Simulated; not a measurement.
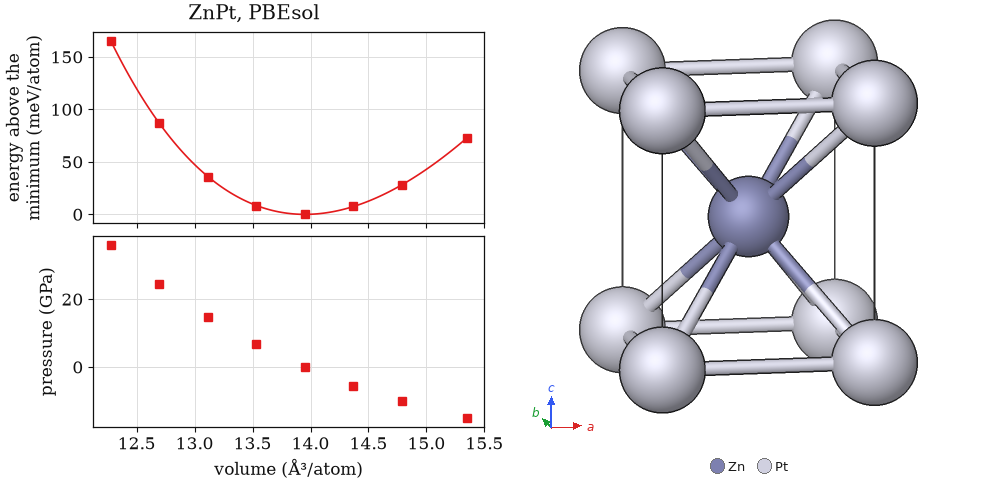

The plot gives the computed energy above the minimum and pressure against volume for ZnPt, space group P4/mmm (No. 123). The conventional cell is drawn beside the plot.

Structure:
```cif
data_structure
_symmetry_space_group_name_H-M 'P 1'
_symmetry_Int_Tables_number 1
_cell_length_a 2.8358
_cell_length_b 2.8358
_cell_length_c 3.4699
_cell_angle_alpha 90.000
_cell_angle_beta 90.000
_cell_angle_gamma 90.000
_cell_volume 27.90
loop_
_atom_site_label
_atom_site_type_symbol
_atom_site_fract_x
_atom_site_fract_y
_atom_site_fract_z
_atom_site_occupancy
Zn1 Zn 0.50000 0.50000 0.50000 1
Pt1 Pt 0.00000 0.00000 0.00000 1
```

How it was computed, with an electronic-structure code: third-order Birch-Murnaghan fit to density functional energies at scaled volumes of the given relaxed cell, shape and atoms relaxed at each volume (as far as symmetry leaves them free); energies count from the fitted minimum; plane waves with PAW datasets, Γ-centred k mesh. Level: PBEsol, no spin polarisation.

- wave cutoff: 420 eV
- k mesh: 14×14×12
- occupations: Gaussian
- smearing width: 0.1 eV

How stiff is the solid, and where is its volume at rest?

Answer. A third-order Birch–Murnaghan fit gives V0 = 13.95 Å³/atom, B0 = 203 GPa and B′ = 5.2.

What does the pressure do across the range?

Answer. It falls from 36.01 GPa at volume 12.278 Å³/atom to −15.09 GPa at 15.347 Å³/atom, and changes sign near 13.95 Å³/atom.

Is there a gap?

Answer. No, the levels on the k mesh show a metal at every point.

Wall-clock times with 2 atoms in the input, where recorded: PBEsol fixed-volume relaxation (7 runs), 22 to 30 s each; PBEsol cell relaxation, 46 s. They ran on one thread of Arm Neoverse V1. Launch command: `dft run input.yaml --threads 1 --pin off --max-ram 2560MiB --backend cpu --events-out ev --progress --plain --runs-dir out`. This isn't a like-for-like benchmark. The hosts were shared with other jobs. The program was a development build.
